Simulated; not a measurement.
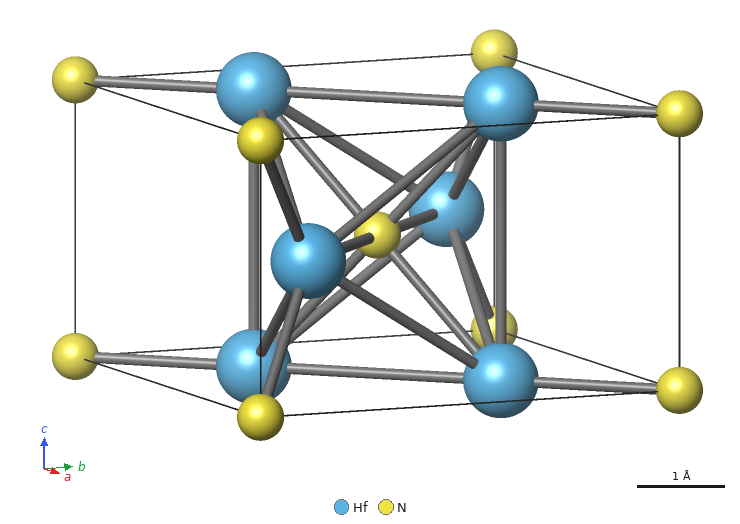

We look at a ball-and-stick model of the crystal slightly off an axis. One conventional unit cell is framed, with atoms on its boundary repeated. Cell: a = 5.33 Å, b = 5.33 Å, c = 3.25 Å, α = 90.00°, β = 90.00°, γ = 90.00°.

Source of the structure: a structure listed in the Materials Project. Earlier steps of the study may have refined or changed the cell and positions. An electronic-structure calculation with the program was run on it.

**What structure is drawn here?**

The solid is Hf$_{2}$N. The atoms follow space group P4_2/mnm (No. 136); the Bravais lattice is primitive tetragonal. One cell contains 4 Hf, 2 N, 6 atoms in all. Counting atoms within bonding range gives coordination numbers of Hf 14 and N 6. Some metal-metal contacts may not be counted.

All computed values are from the program, DFT r2SCAN, scalar-relativistic, plane waves, PAW. Settings: a kinetic-energy cutoff of 500 eV, an 8×8×12 k-point grid, Gaussian smearing of 0.1 eV, no spin polarisation.

**Does it come out as a metal, or with a gap?**

No gap: in this calculation bands cross the Fermi level.

**Predict the Bader charges.**

Hf +1.01 e; N -2.02 e.

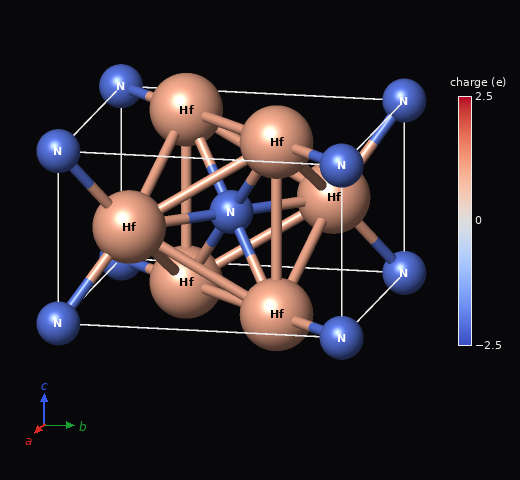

The atoms coloured by those charges. The run's cell of 6 atoms is drawn.

**Are forces and stress small enough to call this relaxed?**

Yes. All forces vanish to within 0.01 eV/Å. The pressure is 0.0 GPa, close to zero.

A run of the r2SCAN single point behind this (6 atoms in its input) took 3.3 min of wall time on one thread of Intel Xeon Platinum 8488C (Sapphire Rapids), with a peak memory of 1.6 GiB. Command: `dft run input.yaml --threads 1 --pin off --max-ram 2560MiB --backend cpu --events-out ev --progress --plain --runs-dir out`. The host was shared, so the time is rough. The program was a development build.
